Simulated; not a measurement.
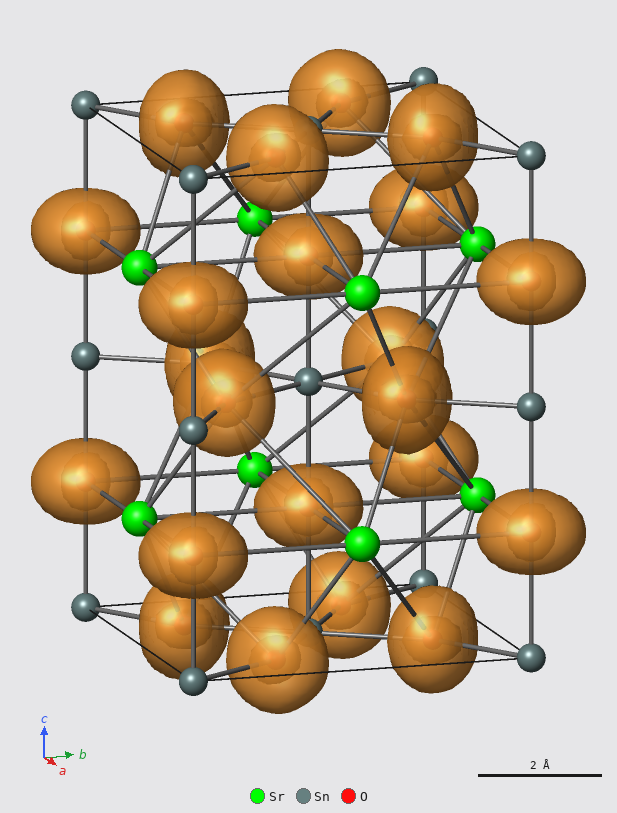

Figure 1: SrSnO3. Isosurface of the electron localisation function at 0.75 (orange), seen slightly off an axis. Core shells and regions of very low density are left out. Sticks mark near contacts.

Space group I4/mcm; a structure from a database of computed crystals, not necessarily the ambient phase; changed on purpose from its base cell (volume × 1.03, shape and atoms relaxed); computed pressure about −4 GPa in this cell.

The calculation used DFT PBE, scalar-relativistic, plane waves, PAW.

Core electrons are frozen (PAW), and the valence fields are smoothed inside the atomic spheres.

```xyz
20
Lattice="5.7943 0.0000 0.0000 0.0000 5.7943 0.0000 0.0000 0.0000 8.4088" Properties=species:S:1:pos:R:3 pbc="T T T"
Sr    0.0000    2.8972    2.1022
Sr    2.8972    0.0000    6.3066
Sr    2.8972    0.0000    2.1022
Sr    0.0000    2.8972    6.3066
Sn    0.0000    0.0000    0.0000
Sn    2.8972    2.8972    4.2044
Sn    0.0000    0.0000    4.2044
Sn    2.8972    2.8972    0.0000
O     4.6701    1.7729    0.0000
O     1.7729    4.6701    4.2044
O     1.1242    1.7729    4.2044
O     4.0214    4.6701    0.0000
O     1.7729    1.1242    0.0000
O     4.6701    4.0214    4.2044
O     1.1242    4.0214    0.0000
O     4.0214    1.1242    4.2044
O     0.0000    0.0000    2.1022
O     2.8972    2.8972    6.3066
O     0.0000    0.0000    6.3066
O     2.8972    2.8972    2.1022
```

Where are the electrons localised?

The surface consists of twelve regions wrapped around O (the valence shell of each), counted in one cell of 20 atoms. Any copies at cell faces, edges or corners count once. Along the contacts the grid gives the following. Sn–O (2.10 Å): the ELF peaks at about 0.80 in the valence shell of O, 0.6 Å from its nucleus, and is about 0.25 at the midpoint; no shared electron pair shows on this line. Sr–O (2.64 Å): the ELF is about 0.10 at the midpoint; a largely ionic contact.

Does the calculation make it a metal, or give it a gap?

It is gapped, with a Kohn–Sham gap of 1.3 eV on the k-point mesh, an upper bound to the gap of this method.

The PBE fixed-volume relaxation behind this (10 atoms in its input) took 54 s of wall time on 2 threads of Arm Neoverse V1. Command: `dft run input.yaml --threads 2 --pin off --max-ram 5120MiB --backend cpu --events-out ev --progress --plain --runs-dir out`. The host was shared, and the program was a development build.
